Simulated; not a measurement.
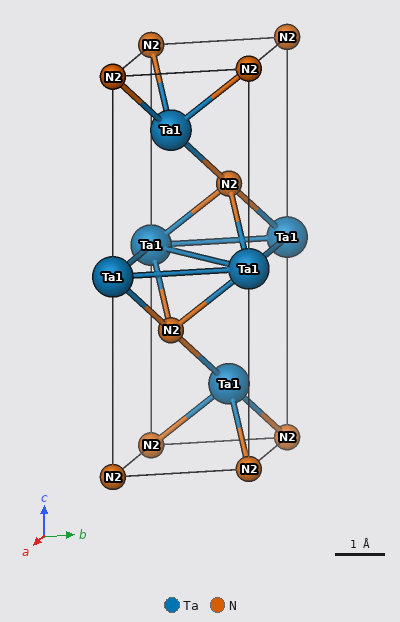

Figure 1. The input geometry of the first run (ball-and-stick view of the cell 3 times as large as that of the calculation, set on its symmetry axes, seen slightly off an axis; atoms are numbered from 1 in the order of the input).

## TaN: a failed or faulty run and its cure

System: TaN (2 atoms in the cell).
Method of the first run: DFT, PBE, plane waves, PAW.

The structure derives from an entry of the Crystallography Open Database. Text and figures count atoms from 1; the logs count them from 0 in places.

### Input, the first run
```yaml
crystal:
  lattice:
    - [0.2734023343, 2.3239198412, 2.3239198412]
    - [2.3239198412, 0.2734023343, 2.3239198412]
    - [2.3239198412, 2.3239198412, 0.2734023343]
  atoms:
    - { symbol: Ta, position: [0.5, 0.5, 0.5] }
    - { symbol: "N", position: [0.0, 0.0, 0.0] }
basis:
  ecutwfc: 420
kpoints:
  mp_grid: { grid: [20, 20, 20] }
hamiltonian:
  xc: pbe
scf:
  occupations: { method: gaussian, width: 0.15 }
  max_iter: 80
output:
  forces: true
  eigenvalues: true
  stress: true
magnetization:
  spin_polarized: "yes please"
```

Command:
```bash
dft run input.yaml --threads 1 --pin off --max-ram 2560MiB --backend cpu --events-out ev --progress --plain --runs-dir out
```

Hardware: 1 thread of Intel Xeon (Sapphire Rapids), 192 GiB of memory available, shared host.

### Output (the first run)
```
Error: YAML parse error: error: line 23 column 19: invalid boolean (strict mode expects true/false)
  --> <input>:23:19
   |
21 |   stress: true
22 | magnetization:
23 |   spin_polarized: "yes please"
   |                   ^ invalid boolean (strict mode expects true/false)
```

**What should be changed in this input?**

This input holds a deliberate fault: a value of the wrong type (`magnetization.spin_polarized`). The program refused the input: “YAML parse error: error: line 23 column 19: invalid boolean (strict mode expects true/false) --> <input>:23:19 | 21 | stress: true 22 | magnetization: 23 | spin_polarized: "yes please" | ^ invalid boolean (strict mode expects true/false)”

A run of the same system that converges differs from this input as follows (lines with − go, lines with + come):
```diff
-  max_iter: 80
-magnetization:
-  spin_polarized: "yes please"
```

### Output, shortened to warnings, some set-up lines, iterations and results (the second run)
```
Basis set: ecut = 420 eV, 411 PW (Γ), exchange–correlation on 48×48×48 points (8 copies of the dense FFT grid, shifted against one another)
Symmetry: 12 space group operations
k-points: 781 of 8000
Initial density: superposition of atomic densities (neutral atoms: chi_scale 0, normalization atom), corrected by the library's trained network
[...]
SCF iter   1: F=—  HF=-10317.729485 eV  |F-HF|=—  |Δ(HF+E_count)|=         —  Δρ=7.29e-3  dr2=1.32e-2  ethr=1.77e-3  ⟨swp⟩=5.4  Hψ=50402  notcnv=0
SCF iter   2: F=—  HF=-10317.728018 eV  |F-HF|=—  |Δ(HF+E_count)|=   1.47e-3  Δρ=4.64e-3  dr2=5.92e-3  ethr=7.31e-5  ⟨swp⟩=1.2  Hψ=16983  notcnv=0
SCF iter   3: F=—  HF=-10317.726425 eV  |F-HF|=—  |Δ(HF+E_count)|=   1.59e-3  Δρ=4.78e-4  dr2=3.29e-5  ethr=3.29e-5  ⟨swp⟩=2.2  Hψ=13504  notcnv=0
SCF iter   4: F=—  HF=-10317.726422 eV  |F-HF|=—  |Δ(HF+E_count)|=   3.28e-6  Δρ=1.22e-4  dr2=2.35e-6  ethr=1.83e-7  ⟨swp⟩=2.0  Hψ=17249  notcnv=0
SCF iter   5: F=-10317.726421 eV  HF=-10317.726421 eV  |F-HF|=1.97e-8  |Δ(HF+E_count)|=   1.03e-6  Δρ=2.20e-5  dr2=3.31e-8  ethr=1.30e-8  ⟨swp⟩=2.0  Hψ=17182  notcnv=0
SCF iter   6: F=-10317.726421 eV  HF=-10317.726421 eV  |F-HF|=4.55e-11  |Δ(HF+E_count)|=   2.82e-8  Δρ=1.56e-6  dr2=1.39e-10  ethr=1.84e-10  ⟨swp⟩=2.6  Hψ=37254  notcnv=0
SCF 1 converged in 6 iterations: F = -10317.726421 eV  dr2 = 1.39e-10
SCF converged after 6 iterations
Free energy (F): -10317.726421 eV
Harris-Foulkes:  -10317.726421 eV  (|F-HF|=4.55e-11)
Internal energy: -10317.716487 eV  (E = F + TS)
E sigma→0 (E₀):  -10317.721454 eV
Entropy (-TS):   -0.009935 eV (-4.967 meV/atom)
Fermi energy:    21.828753 eV
--- Per-component energies (eV) ---
  E_band       = -33.552795
  E_kinetic    = 503.308073
  E_local      = -563.942661  (includes V_loc(G=0)·N_el)
  E_nonlocal   = 60.660528
  E_hartree    = 191.570304
  E_xc         = -280.831412
  E_vxc        = -283.581329  (∫ρ·V_xc dr)
  E_paw        = -8524.694227  (= ΣΔE_a)
  E_vpaw       = -133.138294  (= ΣTr[D̂ρ^β])
  E_aug_tail   = 0.000245  (compensation charges beyond the density's cutoff)
  E_ewald      = -1703.787336
  E_smearing   = -0.009935  (= −TS)
  E_closure    = -0.000000  (closes the sum)
  Σ components = -10317.726421   (vs F -10317.726421, Δ=0.00e0)
--- Forces (eV/Å), atoms counted from 1 ---
  atom   1  Ta    -0.00000000    -0.00000000    -0.00000000
  atom   2  N     -0.00000000     0.00000000     0.00000000
  max |Σ_I F_I| component: 9.47e-30 eV/Å
--- Stress (GPa, compression-positive) ---
       16.124025      -6.350378      -6.350378
       -6.350378      16.124025      -6.350378
       -6.350378      -6.350378      16.124025
  P = ⅓ Tr σ = 16.1240 GPa (161.240 kbar)
```

### The two runs side by side

```csv
quantity,the first run,the second run
outcome,refused,converged
free energy per atom (eV),–,−5158.8632
gap on the mesh (eV),–,0.00
pressure (GPa),–,16.12
volume per atom (Å³),–,10.35
largest force (eV/Å),–,0.000
SCF iterations,–,6
irreducible k-points,–,781
plane waves at Γ,–,411
```

Notes on the second run: Spin–orbit coupling is left out, which matters for Ta. The cell is under a pressure of 16.1 GPa at this level, so it is not at its volume of zero pressure.
